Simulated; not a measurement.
The structure in question:

```cif
data_structure
_symmetry_space_group_name_H-M 'P 1'
_symmetry_Int_Tables_number 1
_cell_length_a 3.3891
_cell_length_b 3.3891
_cell_length_c 18.7869
_cell_angle_alpha 89.973
_cell_angle_beta 90.027
_cell_angle_gamma 120.001
_cell_volume 186.87
loop_
_atom_site_label
_atom_site_type_symbol
_atom_site_fract_x
_atom_site_fract_y
_atom_site_fract_z
_atom_site_occupancy
Ni1 Ni 0.00000 0.00000 0.00000 1
Cl1 Cl 0.66680 0.33320 0.06733 1
Ni2 Ni 0.66667 0.33333 0.33333 1
Cl2 Cl 0.33347 0.66653 0.40067 1
Ni3 Ni 0.33333 0.66667 0.66667 1
Cl3 Cl 0.00013 0.99987 0.73400 1
Cl4 Cl 0.99987 0.00013 0.26600 1
Cl5 Cl 0.66653 0.33347 0.59933 1
Cl6 Cl 0.33320 0.66680 0.93267 1
```

Give a crystallographic description of this input.

Its composition is NiCl2. Within 0.01 Å the space group is R-3m (No. 166), rhombohedral (trigonal R): cadmium chloride (CdCl₂) type. It has 9 atoms to the cell (3 Ni, 6 Cl). The polyhedra are NiCl6 octahedra; they share edges. Ni is coordinated by six Cl in an octahedral arrangement at 2.33 Å. The coordination shell of Cl holds three Ni in a trigonal pyramidal arrangement at 2.33 Å. The bonds build NiCl2 layers parallel to (001).

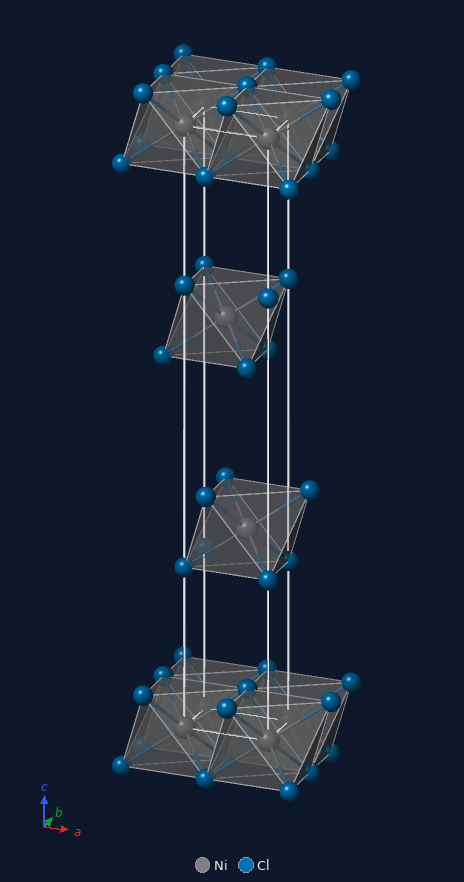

Drawn in the polyhedral manner and seen slightly off an axis. One drawn cell (a repeat of the simulation cell) is framed, with atoms on its boundary repeated. Some atoms of the next cells are drawn as well. Colours: nickel grey, chlorine blue.

Origin of the cell: a structure as deposited in the Crystallography Open Database. Earlier steps of the study, as a rule a relaxation of our own, may have changed the cell and positions, so they can lie some per cent off the listed ones. It went into a calculation with the program.

A run of the LDA single point behind this (3 atoms in its input) took 3.8 s on 4 threads of Arm Neoverse V2, with a peak memory of 0.5 GiB. Command: `dft run input.yaml --threads 4 --pin off --max-ram 9216MiB --backend cpu --events-out ev --progress --plain --runs-dir out`. The host was shared, and the program was a development build.
